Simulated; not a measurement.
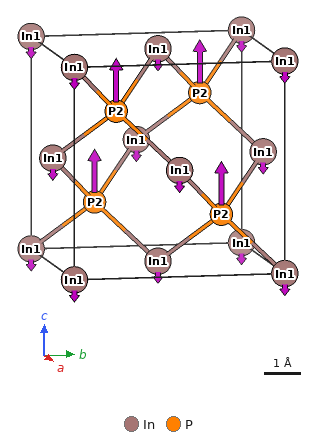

One vibrational mode of crystalline InP relaxed at −3 GPa at the zone centre. The purple arrows are the displacements of the atoms (eigenvector over the root of the mass), of arbitrary overall length and sign. A ball-and-stick model of the conventional cell (4 times the calculation's cell), seen slightly off an axis. Lengths and directions refer to the drawn axes.

Level of theory: DFT PBE, scalar-relativistic, plane waves, PAW. Set-up: plane-wave cutoff 420 eV; k-point mesh 10 × 10 × 10; occupations gaussian; smearing width 0.01 eV; target pressure -3 GPa; no spin polarisation.

Frequencies are those without the non-analytic (LO–TO) term.

### What mode is this, and where does it lie in the spectrum?

This is the T₂ mode (triply degenerate; one member of the set is drawn) at 263 cm⁻¹, the only optical level, infrared- and Raman-active by symmetry. The P sublattice moves against the In sublattice, along c; the kinetic energy is shared as P 79 %, In 21 %.

Time and hardware: the PBE phonon run behind this took 24 s of wall time on one thread of Arm Neoverse V1, with a peak memory of 0.54 GiB. The host was shared, so the time is rough. The program was a development build.
